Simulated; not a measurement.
The coordinates of a crystal:

```cif
data_structure
_symmetry_space_group_name_H-M 'P 1'
_symmetry_Int_Tables_number 1
_cell_length_a 10.2170
_cell_length_b 7.9579
_cell_length_c 4.9565
_cell_angle_alpha 90.000
_cell_angle_beta 90.000
_cell_angle_gamma 90.000
_cell_volume 402.99
loop_
_atom_site_label
_atom_site_type_symbol
_atom_site_fract_x
_atom_site_fract_y
_atom_site_fract_z
_atom_site_occupancy
Si1 Si 0.89719 0.35797 0.50019 1
Si2 Si 0.10281 0.64203 0.50019 1
Si3 Si 0.10281 0.85797 0.00019 1
Si4 Si 0.89719 0.14203 0.00019 1
O1 O 0.91935 0.19108 0.31526 1
O2 O 0.08065 0.80892 0.31526 1
O3 O 0.08065 0.69108 0.81526 1
O4 O 0.91935 0.30892 0.81526 1
O5 O 0.75000 0.43173 0.45437 1
O6 O 0.25000 0.56827 0.45437 1
O7 O 0.00000 0.50000 0.40931 1
O8 O 0.00000 0.00000 0.90931 1
Si5 Si 0.39719 0.85797 0.00019 1
Si6 Si 0.60281 0.14203 0.00019 1
Si7 Si 0.60281 0.35797 0.50019 1
Si8 Si 0.39719 0.64203 0.50019 1
O9 O 0.41935 0.69108 0.81526 1
O10 O 0.58065 0.30892 0.81526 1
O11 O 0.58065 0.19108 0.31526 1
O12 O 0.41935 0.80892 0.31526 1
O13 O 0.25000 0.93173 0.95437 1
O14 O 0.75000 0.06827 0.95437 1
O15 O 0.50000 0.00000 0.90931 1
O16 O 0.50000 0.50000 0.40931 1
```

Question: What would you see if this were drawn?

Answer: Formula: SiO2. The atoms follow space group Ima2 (No. 46); the Bravais lattice is body-centred orthorhombic. Cell content 8 Si, 16 O; Z = 8. Each Si atom is coordinated by four O in a tetrahedral arrangement at 1.61 to 1.63 Å. The coordination shell of O holds two Si in a bent arrangement at 1.61 to 1.63 Å. The bonds build a three-dimensional framework.

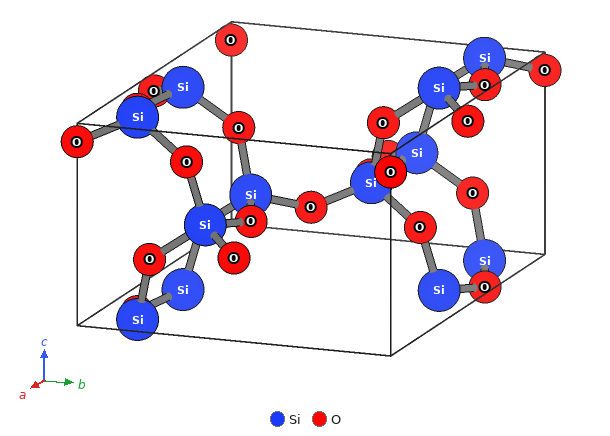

We look at a ball-and-stick model of the crystal slightly off an axis. The conventional unit cell is drawn as a box. Colours: silicon blue, oxygen red.

The structure comes from a structure as deposited in the Crystallography Open Database. The atoms were relaxed in a fixed cell with DFT, PBE, plane-wave PAW, scalar-relativistic, frozen cores.

The run behind this (12 atoms in its input) took 18 s on one thread of AMD EPYC 9R45 (Zen 5), with a peak memory of 0.6 GiB. Command: `dft run input.yaml --threads 1 --pin off --max-ram 3072MiB --backend cpu --events-out ev --progress --plain --runs-dir out`. The host was shared with other jobs. The program was a development build.
